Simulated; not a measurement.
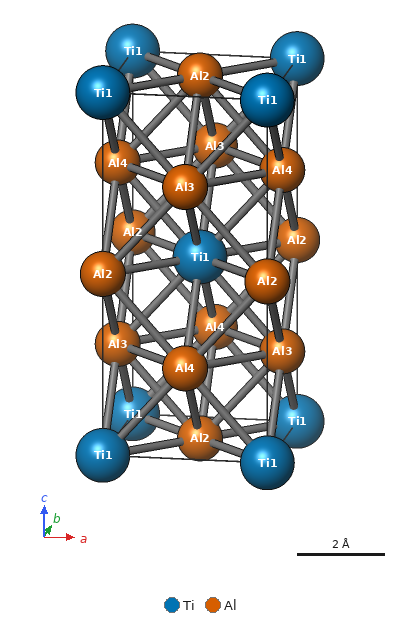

Figure 1. The structure (ball-and-stick view of the cell 2 times as large as that of the calculation, set on its symmetry axes, seen slightly off an axis; atoms are numbered from 1 in the order of the input).

Single-point calculation of TiAl$_{3}$

The run: single-point calculation of TiAl$_{3}$ (4 atoms in the cell). Method and program: DFT, PBE, plane waves, norm-conserving potentials, no spin polarisation.

The structure derives from a Materials Project entry. Figures and captions count atoms from 1; the log counts them from 0 in places.

## The program's output
```
Engine: dft, aarch64-unknown-linux-gnu
Pseudopotentials: kind: nc
Pseudopotential: Ti, nc, valence charge 12, recommended cutoff 1155 eV (normal), Ti.nc.paw
Pseudopotential: Al, nc, valence charge 3, recommended cutoff 544.227725 eV (normal), Al.nc.paw
Functional definition: PBE
  parameter kappa = 0.804
  parameter beta = 0.06672455060314922
  exchange = pbe_x(kappa = kappa, mu = beta*pi^2/3)
  correlation = pbe_c(beta = beta)
Crystal: 4 atoms, lattice volume = 65.664 Å³
Basis set: ecut = 1155 eV, 5817 PW (Γ), exchange–correlation on 120×120×120 points (8 copies of the dense FFT grid, shifted against one another)
Bands: 15, of which v1, the nominal top of the filled ones, is band 11 counted from 1 (10 counted from 0)
Symmetry: 16 space group operations
Space group: I4/mmm (ITA 139), of the structure as read, at distance tolerance 4.0e-5 Å
k-points: 349 of 4096
Non-local potential: Ti, projectors of the file, l = 0: 2, l = 1: 2, l = 2: 2
Non-local potential: Al, projectors of the file, l = 0: 2, l = 1: 2, l = 2: 2
Initial density: superposition of atomic densities (chi_scale 0.1, normalization cell, long waves kept (reshape's long-wave potential 0.00 eV rms))
Initial wavefunctions: pseudopotential atomic-orbital guess
Functional: x = pbe(κ = 0.804, μ = 0.2195149727645171), c = pbe(β = 0.06672455060314922)
SCF iter   1: F=—  HF=-2121.963806 eV  |F-HF|=—  |Δ(HF+E_count)|=         —  Δρ=2.84e-2  dr2=5.70e-1  ethr=3.10e-3  ⟨swp⟩=7.4  Hψ=35432  notcnv=0
SCF iter   2: F=—  HF=-2121.792146 eV  |F-HF|=—  |Δ(HF+E_count)|=   1.72e-1  Δρ=1.44e-2  dr2=1.47e-1  ethr=2.71e-3  ⟨swp⟩=3.2  Hψ=11392  notcnv=0  defer=59
SCF iter   3: F=—  HF=-2121.849397 eV  |F-HF|=—  |Δ(HF+E_count)|=   5.73e-2  Δρ=2.46e-2  dr2=6.36e-1  ethr=7.00e-4  ⟨swp⟩=4.0  Hψ=12816  notcnv=0  defer=59  recentre
SCF iter   4: F=—  HF=-2121.762704 eV  |F-HF|=—  |Δ(HF+E_count)|=   8.67e-2  Δρ=3.22e-3  dr2=7.95e-3  ethr=7.00e-4  ⟨swp⟩=3.9  Hψ=13481  notcnv=0  defer=44
SCF iter   5: F=—  HF=-2121.761443 eV  |F-HF|=—  |Δ(HF+E_count)|=   1.26e-3  Δρ=7.10e-4  dr2=1.73e-4  ethr=3.79e-5  ⟨swp⟩=2.4  Hψ=7463  notcnv=0  defer=44
SCF iter   6: F=—  HF=-2121.761415 eV  |F-HF|=—  |Δ(HF+E_count)|=   2.86e-5  Δρ=1.74e-4  dr2=6.19e-6  ethr=8.25e-7  ⟨swp⟩=2.9  Hψ=9969  notcnv=0  defer=44
SCF iter   7: F=—  HF=-2121.761396 eV  |F-HF|=—  |Δ(HF+E_count)|=   1.89e-5  Δρ=3.66e-5  dr2=3.40e-7  ethr=2.95e-8  ⟨swp⟩=2.6  Hψ=9278  notcnv=0  defer=44
SCF iter   8: F=-2121.761396 eV  HF=-2121.761396 eV  |F-HF|=5.56e-9  |Δ(HF+E_count)|=   1.19e-7  Δρ=7.20e-6  dr2=1.20e-8  ethr=4.76e-10  ⟨swp⟩=8.9  Hψ=29929  notcnv=0
SCF 1 converged in 8 iterations: F = -2121.761396 eV  dr2 = 1.20e-8
SCF converged after 8 iterations
Free energy (F): -2121.761396 eV
Harris-Foulkes:  -2121.761396 eV  (|F-HF|=5.56e-9)
Internal energy: -2121.752421 eV  (E = F + TS)
E sigma→0 (E₀):  -2121.756908 eV
Entropy (-TS):   -0.008974 eV (-2.244 meV/atom)
Fermi energy:    9.143699 eV
--- Per-component energies (eV) ---
  E_band       = -162.112650
  E_kinetic    = 722.594351
  E_local      = -1626.833003  (includes V_loc(G=0)·N_el)
  E_nonlocal   = 41.762383
  E_hartree    = 528.541746
  E_xc         = -641.282172
  E_vxc        = -356.717383  (∫ρ·V_xc dr)
  E_ewald      = -1146.535726
  E_smearing   = -0.008974  (= −TS)
  E_closure    = -0.000000  (closes the sum)
  Σ components = -2121.761396   (vs F -2121.761396, Δ=0.00e0)
--- Forces (eV/Å), atoms counted from 1 ---
  atom   1  Ti     0.00000000    -0.00000000    -0.00000000
  atom   2  Al     0.00000000     0.00000000    -0.00000000
  atom   3  Al     0.00000000     0.00000000     0.00000000
  atom   4  Al     0.00000000     0.00000000     0.00000000
  max |Σ_I F_I| component: 2.36e-31 eV/Å
--- Stress (GPa, compression-positive) ---
       -3.028846       0.000000      -0.000000
        0.000000      -3.028846       0.000000
       -0.000000       0.000000      -2.874026
  P = ⅓ Tr σ = -2.9772 GPa (-29.772 kbar)
--- Band table (eV; the first three rows and the last of 349) ---
  k-point 0: bands = ["-47.4423", "-23.7492", "-23.7492", "-23.6764", "-0.7389", "6.3005", "6.5655", "7.8233", "7.9580", "7.9580", "9.9395", "10.7946", "10.7946", "11.2934", "11.3724"]
  k-point 1: bands = ["-47.4422", "-23.7501", "-23.7500", "-23.6762", "-0.6599", "6.3668", "6.5268", "7.6931", "7.7295", "7.9438", "9.5667", "10.8817", "10.9110", "11.2023", "11.5440"]
  k-point 2: bands = ["-47.4420", "-23.7525", "-23.7520", "-23.6759", "-0.4245", "6.4127", "6.5534", "7.1146", "7.4996", "7.9130", "8.8252", "11.0053", "11.0553", "11.0648", "11.9136"]
  k-point 348: bands = ["-47.4422", "-23.7494", "-23.7494", "-23.6787", "0.8249", "1.7036", "7.2080", "8.2060", "8.2060", "8.9248", "9.8297", "9.8297", "10.0465", "12.1321", "13.4994"]
```

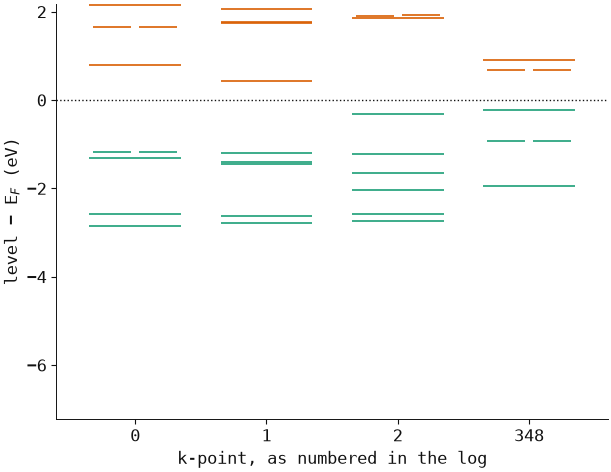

Figure 2. Kohn–Sham levels near the Fermi level (dotted) at the few k-points that the log prints; levels within 0.02 eV of each other stand side by side. The system is metallic on the full mesh.

The run was set up as follows.

## Input file
```yaml
crystal:
  lattice:
    - [-1.9417110382, 1.9417110382, 4.3540947484]
    - [1.9417110382, -1.9417110382, 4.3540947484]
    - [1.9417110382, 1.9417110382, -4.3540947484]
  atoms:
    - { symbol: Ti, position: [0.0, 0.0, 0.0] }
    - { symbol: Al, position: [0.5, 0.5, 0.0] }
    - { symbol: Al, position: [0.75, 0.25, 0.5] }
    - { symbol: Al, position: [0.25, 0.75, 0.5] }
kpoints:
  mp_grid: { grid: [16, 16, 16] }
hamiltonian:
  xc: pbe
  pseudopotentials: { kind: nc }
scf:
  occupations: { method: gaussian, width: 0.1 }
  mixing: { preconditioner: none }
output:
  forces: true
  eigenvalues: true
  stress: true
```

Launched with:
```bash
dft run input.yaml --threads 1 --pin off --max-ram 2560MiB --backend cpu --events-out ev --progress --plain --runs-dir out
```

## Key numbers

```json
{"quantity": "outcome", "value": "converged"}
{"quantity": "space group (tolerance 0.01 Å)", "value": "I4/mmm (139)"}
{"quantity": "electrons treated", "value": "21"}
{"quantity": "free energy", "value": "−2121.7614 eV"}
{"quantity": "Fermi energy", "value": "9.144 eV"}
{"quantity": "gap on the k-point mesh", "value": "none (metallic)"}
{"quantity": "pressure", "value": "−2.98 GPa"}
{"quantity": "largest force (length of the vector)", "value": "under 0.001 eV/Å"}
{"quantity": "hardware", "value": "1 thread of Arm Neoverse V1, 24 GiB of memory available, shared host"}
{"quantity": "wall time", "value": "90 s"}
{"quantity": "peak memory", "value": "1.2 GiB"}
```

## Notes

Settings noted for this run: hamiltonian.pseudopotentials set to {"kind": "nc"}; scf.mixing.preconditioner set to none; basis.ecutwfc removed.
